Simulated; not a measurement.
## Geometry relaxation, with input and output: NbN (part 1 of 4)

- system: NbN (slab, 42 atoms in the cell)
- method: DFT PBE, scalar-relativistic, plane waves, PAW, no spin polarisation

The structure derives from an entry of the Crystallography Open Database. The input holds or restrains some coordinates. It belongs to a series of runs on one base structure; here: stripe over 1.5 of 3 cells, two steps.

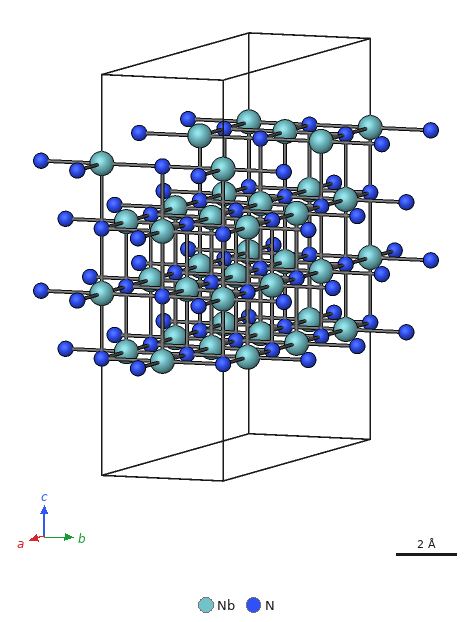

Fig. 1: The starting structure (ball-and-stick view of the cell of the calculation, with the vacuum cut short, seen slightly off an axis; bonded neighbours outside the cell are drawn too). An atom can appear more than once, as a periodic image.

Key numbers:

```csv
quantity,value
outcome,converged under the restraints of the input
electrons treated,378
free energy,−103691.4842 eV
Fermi energy,6.365 eV
gap on the k-point mesh,none (metallic)
final volume,1092.79 Å³
"largest force (length of the vector) at the end, held atoms and coordinates included",2.031 eV/Å
hardware,"4 threads of Intel Xeon (Granite Rapids), 16 GiB of memory available, shared host"
wall time,8.5 min (CPU time 34 min)
peak memory,5.3 GiB
```

Remarks:

The program warns: the density in the vacuum is higher than it should be, so vacuum levels may be off; the exchange-correlation potential is rough where the density is thin.

Input file:
```yaml
crystal:
  lattice:
    - [13.2646291963, 0.0, 0.0]
    - [0.0, 4.4215430654, 0.0]
    - [0.0, 0.0, 18.6323145981]
  atoms:
    - { symbol: Nb, position: [0.1666666667, 0.0, 0.0805052959] }
    - { symbol: "N", position: [0.0, 0.0, 0.0805052959] }
    - { symbol: Nb, position: [0.1666666667, 0.5, 0.1991578402] }
    - { symbol: "N", position: [0.0, 0.5, 0.1991578402] }
    - { symbol: Nb, position: [0.0, 0.0, 0.1991578402] }
    - { symbol: "N", position: [0.1666666667, 0.0, 0.1991578402] }
    - { symbol: Nb, position: [0.0, 0.5, 0.0805052959] }
    - { symbol: "N", position: [0.1666666667, 0.5, 0.0805052959] }
    - { symbol: Nb, position: [0.5, 0.0, 0.0805052959] }
    - { symbol: "N", position: [0.3333333333, 0.0, 0.0805052959] }
    - { symbol: Nb, position: [0.5, 0.5, 0.1991578402] }
    - { symbol: "N", position: [0.3333333333, 0.5, 0.1991578402] }
    - { symbol: Nb, position: [0.3333333333, 0.0, 0.1991578402] }
    - { symbol: "N", position: [0.5, 0.0, 0.1991578402] }
    - { symbol: Nb, position: [0.3333333333, 0.5, 0.0805052959] }
    - { symbol: "N", position: [0.5, 0.5, 0.0805052959] }
    - { symbol: Nb, position: [0.8333333333, 0.0, 0.0805052959] }
    - { symbol: "N", position: [0.6666666667, 0.0, 0.0805052959] }
    - { symbol: Nb, position: [0.8333333333, 0.5, 0.1991578402] }
    - { symbol: "N", position: [0.6666666667, 0.5, 0.1991578402] }
    - { symbol: Nb, position: [0.6666666667, 0.0, 0.1991578402] }
    - { symbol: "N", position: [0.8333333333, 0.0, 0.1991578402] }
    - { symbol: Nb, position: [0.6666666667, 0.5, 0.0805052959] }
    - { symbol: "N", position: [0.8333333333, 0.5, 0.0805052959] }
    - { symbol: Nb, position: [0.1666666667, 0.0, 0.3178103844] }
    - { symbol: "N", position: [0.0, 0.0, 0.3178103844] }
    - { symbol: Nb, position: [0.0, 0.5, 0.3178103844] }
    - { symbol: "N", position: [0.1666666667, 0.5, 0.3178103844] }
    - { symbol: Nb, position: [0.5, 0.0, 0.3178103844] }
    - { symbol: "N", position: [0.3333333333, 0.0, 0.3178103844] }
    - { symbol: Nb, position: [0.3333333333, 0.5, 0.3178103844] }
    - { symbol: "N", position: [0.5, 0.5, 0.3178103844] }
    - { symbol: Nb, position: [0.8333333333, 0.0, 0.3178103844] }
    - { symbol: "N", position: [0.6666666667, 0.0, 0.3178103844] }
    - { symbol: Nb, position: [0.6666666667, 0.5, 0.3178103844] }
    - { symbol: "N", position: [0.8333333333, 0.5, 0.3178103844] }
    - { symbol: Nb, position: [0.1666666667, 0.5, 0.4364629287] }
    - { symbol: "N", position: [0.0, 0.5, 0.4364629287] }
    - { symbol: Nb, position: [0.0, 0.0, 0.4364629287] }
    - { symbol: "N", position: [0.1666666667, 0.0, 0.4364629287] }
    - { symbol: "N", position: [0.3333333333, 0.5, 0.4364629287] }
    - { symbol: Nb, position: [0.3333333333, 0.0, 0.4364629287] }
basis:
  ecutwfc: 420
kpoints:
  mp_grid: { grid: [3, 8, 1] }
hamiltonian:
  xc: pbe
scf:
  occupations: { method: gaussian, width: 0.1 }
output:
  forces: true
  eigenvalues: true
  write_density: true
  write_potential: true
  elf: true
  volumetric_format: npy
relax:
  adjacent_minimum: "off"
  f_tol: 0.02
  max_steps: 45
  constraints: [{ sites: [0, 1, 6, 7, 8, 9, 14, 15, 16, 17, 22, 23] }]
efield:
  axis: 3
  dipole_correction: true
  ramp_width: 0.04
```

Command:
```bash
dft run input.yaml --threads 4 --pin off --max-ram 11264MiB --backend cpu --events-out ev --progress --plain --runs-dir out
```

Log:
```
Engine: dft, x86_64-unknown-linux-gnu
Pseudopotentials: kind: paw
Pseudopotential: Nb, paw, valence charge 13, recommended cutoff 420 eV (normal), Nb.paw
Pseudopotential: N, paw, valence charge 5, recommended cutoff 420 eV (normal), N.paw
Functional definition: PBE
  parameter kappa = 0.804
  parameter beta = 0.06672455060314922
  exchange = pbe_x(kappa = kappa, mu = beta*pi^2/3)
  correlation = pbe_c(beta = beta)
Crystal: 42 atoms, lattice volume = 1092.788 Å³
Basis set: ecut = 420 eV, 21401 PW (Γ), exchange–correlation on 180×60×250 points (8 copies of the dense FFT grid, shifted against one another)
Bands: 231, of which v1, the nominal top of the filled ones, is band 189 counted from 1 (188 counted from 0)
Symmetry: 4 space group operations
Space group: Pmm2 (ITA 25), of the structure as read, at distance tolerance 1.0e-4 Å
k-points: 10 of 24
Non-local potential: Nb, projectors of the file, l = 0: 3, l = 1: 2, l = 2: 2, l = 3: 1
Non-local potential: N, projectors of the file, l = 0: 2, l = 1: 2, l = 2: 1
PAW form: soft (Blöchl's): semilocal exchange-correlation on the pseudo side does not see the compensation charge
PAW one-centre angular grid: Nb, 590 points (default); XC on 64 Gauss nodes
PAW one-centre angular grid: N, 110 points (default); XC on 64 Gauss nodes
Initial density: superposition of atomic densities (neutral atoms: chi_scale 0, normalization atom), corrected by the library's trained network
Initial wavefunctions: pseudopotential atomic-orbital guess
Functional: x = pbe(κ = 0.804, μ = 0.2195149727645171), c = pbe(β = 0.06672455060314922)
SCF iter   1: F=—  HF=-103688.852877 eV  |F-HF|=—  |Δ(HF+E_count)|=         —  Δρ=5.84e-3  dr2=3.75e0  ethr=1.77e-3  p=0.132 e·Å  D=2.19e-2 V/Å  ΔV_dip=-0.41 eV  dr2_dipole=2.65e0  V_vac-E_F(+/−)=3.11/3.52 eV  ⟨swp⟩=7.4  Hψ=11332  notcnv=0
efield: sawtooth ramp at fractional position 0.7385 (placed from the atoms, in the widest stretch of the axis that holds none; the zero of the levels goes with the place), width 0.0400; the density the first Hamiltonian is built on has a dipole p = 0.132 e·Å; the dipole correction subtracts the counter field D = 2.19e-2 V/Å, which shifts the + side's vacuum level by -0.41 eV against the − side's; the planar-averaged density in the ramp window peaks in size at 9.2e-5 e/Å³
preconditioner: auto → LDOS  [metal: Δε(μ)=0.009 eV  Ē_g=7.881 eV  σ=0.100 eV  W_gap=0.05  n_scr=230 (ndim 8)  ℏωp=16.3 eV  f_vac=0.495  D(μ)=30.83/eV (n_scr^D=230)  β→1.0]
SCF iter   2: F=—  HF=-103688.765521 eV  |F-HF|=—  |Δ(HF+E_count)|=   8.74e-2  Δρ=1.96e-3  dr2=6.62e-2  ethr=9.93e-4  p=0.028 e·Å  D=4.60e-3 V/Å  ΔV_dip=-0.09 eV  dr2_dipole=4.47e-3  V_vac-E_F(+/−)=3.31/3.39 eV  ⟨swp⟩=2.0  Hψ=2807  notcnv=0  defer=185
SCF iter   3: F=—  HF=-103688.768162 eV  |F-HF|=—  |Δ(HF+E_count)|=   2.64e-3  Δρ=9.29e-4  dr2=1.70e-2  ethr=1.75e-5  p=0.020 e·Å  D=3.36e-3 V/Å  ΔV_dip=-0.06 eV  dr2_dipole=3.36e-3  V_vac-E_F(+/−)=3.32/3.39 eV  ⟨swp⟩=2.9  Hψ=3842  notcnv=0  defer=185
SCF iter   4: F=—  HF=-103688.765476 eV  |F-HF|=—  |Δ(HF+E_count)|=   2.69e-3  Δρ=2.68e-4  dr2=2.27e-3  ethr=4.49e-6  p=0.015 e·Å  D=2.51e-3 V/Å  ΔV_dip=-0.05 eV  dr2_dipole=7.24e-5  V_vac-E_F(+/−)=3.33/3.37 eV  ⟨swp⟩=2.9  Hψ=3750  notcnv=0  defer=185
SCF iter   5: F=—  HF=-103688.768110 eV  |F-HF|=—  |Δ(HF+E_count)|=   2.63e-3  Δρ=1.02e-4  dr2=2.63e-4  ethr=6.01e-7  p=0.013 e·Å  D=2.11e-3 V/Å  ΔV_dip=-0.04 eV  dr2_dipole=5.74e-6  V_vac-E_F(+/−)=3.33/3.37 eV  ⟨swp⟩=3.5  Hψ=4956  notcnv=0  defer=30
SCF iter   6: F=—  HF=-103688.768092 eV  |F-HF|=—  |Δ(HF+E_count)|=   1.80e-5  Δρ=3.69e-5  dr2=3.74e-5  ethr=6.97e-8  p=0.012 e·Å  D=1.95e-3 V/Å  ΔV_dip=-0.04 eV  dr2_dipole=6.99e-7  V_vac-E_F(+/−)=3.34/3.37 eV  ⟨swp⟩=2.0  Hψ=2995  notcnv=0  defer=30
SCF iter   7: F=-103688.768091 eV  HF=-103688.768094 eV  |F-HF|=3.00e-6  |Δ(HF+E_count)|=   2.22e-6  Δρ=1.20e-5  dr2=4.63e-6  ethr=2.65e-9  p=0.011 e·Å  D=1.84e-3 V/Å  ΔV_dip=-0.03 eV  dr2_dipole=3.16e-7  V_vac-E_F(+/−)=3.34/3.37 eV  ⟨swp⟩=24.4  Hψ=27287  notcnv=0
WARN: efield: at this solve's end the planar-averaged density reaches 7.27e-5 e/Å³ inside the ramp window [0.6848, 0.8322] (bound 1e-5 e/Å³); the window's nearer edge stands 4.63 Å from this solve's nearest atom along the axis. Its work functions, free energy, forces, stress, dipole, levels and responses can be off, and this figure does not tell by how much. A short vacuum, a low `basis.ecutwfc` or `basis.ecutrho_ratio` and negative occupations (`scf.occupations.method`) can put density there. See the manual's quickstart, § The vacuum guard
SCF 1 converged in 7 iterations: F = -103688.768091 eV  dr2 = 4.63e-6
  greatest PAW one-centre occupation: 0.998 electrons in one spin orbital (limit 2), on the Nb atom at site 26 (counted from 0), in its partial waves of l = 0
relax step   1: F+E_penalty+E_count = -103688.76809109 eV  Δ(F+E_penalty+E_count) = +0.000e0 eV  max|allowed force component| = 2.938e0 eV/Å  Δτ_max = 0.0000 Å  (7 SCF iters, dr2 threshold 1.00e-5 eV, accepted)
Initial density: handed on by an earlier stage of this run
Initial wavefunctions: those handed on with the density
iter 1 solved again at ethr=3.39e-4 eV; its pass at ethr=3.10e-3 eV (dr2=1.28e0 eV) is discarded
SCF iter   1: F=—  HF=-103690.691727 eV  |F-HF|=—  |Δ(HF+E_count)|=         —  Δρ=8.06e-3  dr2=1.39e0  ethr=3.39e-4  p=0.011 e·Å  D=1.84e-3 V/Å  ΔV_dip=-0.03 eV  dr2_dipole=2.44e-1  V_vac-E_F(+/−)=3.38/3.42 eV  ⟨swp⟩=2.0  Hψ=8162  notcnv=0  defer=233
efield: sawtooth ramp at fractional position 0.7385 (handed on by an earlier solve), width 0.0400; the density the first Hamiltonian is built on has a dipole p = 0.011 e·Å; the dipole correction subtracts the counter field D = 1.84e-3 V/Å, which shifts the + side's vacuum level by -0.03 eV against the − side's; the planar-averaged density in the ramp window peaks in size at 7.3e-5 e/Å³
preconditioner: auto → LDOS  [metal: Δε(μ)=0.005 eV  Ē_g=8.008 eV  σ=0.100 eV  W_gap=0.03  n_scr=230 (ndim 8)  ℏωp=16.3 eV  f_vac=0.498  D(μ)=27.31/eV (n_scr^D=190)  β→1.0]
SCF iter   2: F=—  HF=-103690.612058 eV  |F-HF|=—  |Δ(HF+E_count)|=   7.97e-2  Δρ=2.94e-3  dr2=9.75e-2  ethr=3.39e-4  p=-0.002 e·Å  D=-3.58e-4 V/Å  ΔV_dip=0.01 eV  dr2_dipole=1.11e-3  V_vac-E_F(+/−)=3.40/3.39 eV  ⟨swp⟩=2.4  Hψ=3214  notcnv=0  defer=233
SCF iter   3: F=—  HF=-103690.602171 eV  |F-HF|=—  |Δ(HF+E_count)|=   9.89e-3  Δρ=1.35e-3  dr2=3.23e-2  ethr=2.58e-5  p=0.006 e·Å  D=9.44e-4 V/Å  ΔV_dip=-0.02 eV  dr2_dipole=2.28e-3  V_vac-E_F(+/−)=3.38/3.39 eV  ⟨swp⟩=3.0  Hψ=4868  notcnv=0  defer=264
SCF iter   4: F=—  HF=-103690.597522 eV  |F-HF|=—  |Δ(HF+E_count)|=   4.65e-3  Δρ=4.48e-4  dr2=4.19e-3  ethr=8.53e-6  p=0.004 e·Å  D=7.19e-4 V/Å  ΔV_dip=-0.01 eV  dr2_dipole=6.01e-4  V_vac-E_F(+/−)=3.38/3.39 eV  ⟨swp⟩=2.0  Hψ=3063  notcnv=0  defer=264
SCF iter   5: F=—  HF=-103690.597074 eV  |F-HF|=—  |Δ(HF+E_count)|=   4.48e-4  Δρ=1.10e-4  dr2=3.16e-4  ethr=1.11e-6  p=0.004 e·Å  D=6.63e-4 V/Å  ΔV_dip=-0.01 eV  dr2_dipole=9.10e-6  V_vac-E_F(+/−)=3.38/3.39 eV  ⟨swp⟩=2.0  Hψ=3088  notcnv=0  defer=264
SCF iter   6: F=-103690.597067 eV  HF=-103690.597075 eV  |F-HF|=8.57e-6  |Δ(HF+E_count)|=   1.17e-6  Δρ=3.33e-5  dr2=2.19e-5  ethr=2.65e-8  p=0.004 e·Å  D=6.61e-4 V/Å  ΔV_dip=-0.01 eV  dr2_dipole=1.55e-8  V_vac-E_F(+/−)=3.38/3.39 eV  ⟨swp⟩=25.6  Hψ=28531  notcnv=0
WARN: efield: at this solve's end the planar-averaged density reaches 7.68e-5 e/Å³ inside the ramp window [0.6848, 0.8322] (bound 1e-5 e/Å³); the window's nearer edge stands 4.56 Å from this solve's nearest atom along the axis. Its work functions, free energy, forces, stress, dipole, levels and responses can be off, and this figure does not tell by how much. A short vacuum, a low `basis.ecutwfc` or `basis.ecutrho_ratio` and negative occupations (`scf.occupations.method`) can put density there. See the manual's quickstart, § The vacuum guard
SCF 2 converged in 6 iterations: F = -103690.597067 eV  dr2 = 2.19e-5
[... from here on the iterations of each SCF are left out, up to the last one ...]
relax step   2: F+E_penalty+E_count = -103690.59706650 eV  Δ(F+E_penalty+E_count) = -1.829e0 eV  max|allowed force component| = 1.095e0 eV/Å  Δτ_max = 0.1988 Å  (6 SCF iters, dr2 threshold 1.00e-4 eV, accepted)
[... from here on the SCF iterations and repeated set-up lines of each step are left out, up to the last step ...]
SCF 3 converged in 6 iterations: F = -103691.234148 eV  dr2 = 3.61e-5
relax step   3: F+E_penalty+E_count = -103691.23414770 eV  Δ(F+E_penalty+E_count) = -6.371e-1 eV  max|allowed force component| = 9.630e-1 eV/Å  Δτ_max = 0.1129 Å  (6 SCF iters, dr2 threshold 7.49e-5 eV, accepted)
SCF 4 converged in 6 iterations: F = -103691.341660 eV  dr2 = 1.87e-5
relax step   4: F+E_penalty+E_count = -103691.34165971 eV  Δ(F+E_penalty+E_count) = -1.075e-1 eV  max|allowed force component| = 7.142e-1 eV/Å  Δτ_max = 0.2000 Å  (6 SCF iters, dr2 threshold 1.00e-4 eV, accepted)
SCF 5 converged in 5 iterations: F = -103691.453549 eV  dr2 = 1.47e-5
relax step   5: F+E_penalty+E_count = -103691.45354910 eV  Δ(F+E_penalty+E_count) = -1.119e-1 eV  max|allowed force component| = 2.367e-1 eV/Å  Δτ_max = 0.0861 Å  (5 SCF iters, dr2 threshold 1.00e-4 eV, accepted)
SCF 6 converged in 6 iterations: F = -103691.475446 eV  dr2 = 1.99e-6
relax step   6: F+E_penalty+E_count = -103691.47544574 eV  Δ(F+E_penalty+E_count) = -2.190e-2 eV  max|allowed force component| = 1.297e-1 eV/Å  Δτ_max = 0.0398 Å  (6 SCF iters, dr2 threshold 6.15e-6 eV, accepted)
SCF 7 converged in 6 iterations: F = -103691.482293 eV  dr2 = 2.40e-7
relax step   7: F+E_penalty+E_count = -103691.48229269 eV  Δ(F+E_penalty+E_count) = -6.847e-3 eV  max|allowed force component| = 6.430e-2 eV/Å  Δτ_max = 0.0205 Å  (6 SCF iters, dr2 threshold 1.85e-6 eV, accepted)
SCF 8 converged in 6 iterations: F = -103691.482194 eV  dr2 = 5.23e-7
relax step   8: F+E_penalty+E_count = -103691.48219450 eV  Δ(F+E_penalty+E_count) = +9.819e-5 eV  max|allowed force component| = 7.399e-2 eV/Å  Δτ_max = 0.0228 Å  (6 SCF iters, dr2 threshold 1.02e-6 eV, rejected (line search))
SCF 9 converged in 7 iterations: F = -103691.482293 eV  dr2 = 6.06e-8
relax step   9: F+E_penalty+E_count = -103691.48229277 eV  Δ(F+E_penalty+E_count) = -8.794e-8 eV  max|allowed force component| = 6.439e-2 eV/Å  Δτ_max = 0.0000 Å  (7 SCF iters, accepted)
SCF 10 converged in 6 iterations: F = -103691.482196 eV  dr2 = 5.24e-7
relax step  10: F+E_penalty+E_count = -103691.48219577 eV  Δ(F+E_penalty+E_count) = +9.701e-5 eV  max|allowed force component| = 7.386e-2 eV/Å  Δτ_max = 0.0227 Å  (6 SCF iters, dr2 threshold 1.02e-6 eV, rejected (line search))
```
